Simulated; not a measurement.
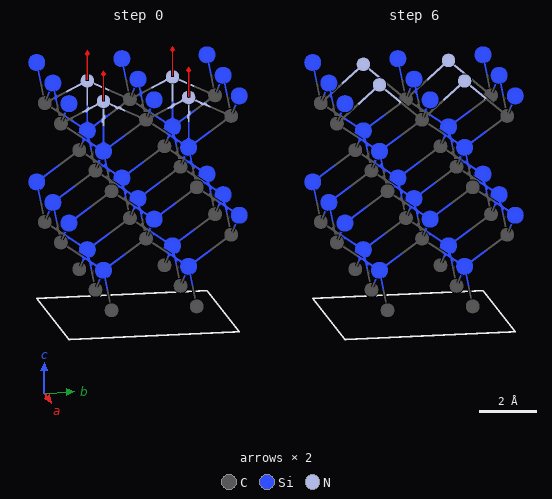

The structure of a slab of composition Si4C4N (cut from the F-43m phase) before (left) and after (right) a constrained relaxation, at one scale. The red arrows give the displacements, magnified 2 times.

The picture is a ball-and-stick view of the 2 × 2 repeat of the cell, outlined in the plane, without the vacuum, seen slightly off an axis.

Case: N over the place (2/4, 2/4) of the surface cell, its height relaxed. The slab is the (1 0 0) face of SiC with N on it. 8 atoms are held fixed.

Theory: DFT PBEsol, scalar-relativistic, plane waves, PAW. (plane-wave cutoff 420 eV; k-point mesh 9 × 9 × 1; occupations gaussian; smearing width 0.05 eV; collinear spin; dipole correction; atoms relaxed in a fixed cell; force threshold 0.02 eV/Å; at most 25 steps)

Q: Summarise the run.

A: The run was cut off at its time limit before the relaxation converged, so the last structure is only a point on the way. The energy falls by 1.224 eV per cell of the calculation in 6 geometry steps. Largest force component: 0.39 eV/Å at the start, 3.1 eV/Å at the end. The atom that moves furthest is the N atom (0.60 Å along the normal (+c)). Si and C stay in place. The cell doesn't change. Among the contacts that change: N–Si 1.833 → 2.435 Å, C–N 1.713 → 2.049 Å. Near contacts open: N–Si (1.83 → 2.43 Å).

Limits of the set-up: the periodic images lie only 3.1 Å apart, so the values are limited by the cell's size.

Timing: the PBEsol relaxation behind this (9 atoms in its input) was stopped at its time limit after 6.2 min of wall time on 2 threads of Intel Xeon Platinum 8259CL (Skylake/Cascade Lake), with a peak memory of 1.1 GiB. The command was `dft run input.yaml --threads 2 --pin off --max-ram 5120MiB --backend cpu --events-out ev --progress --plain --runs-dir out`. The host was shared with other jobs. The program was a development build.
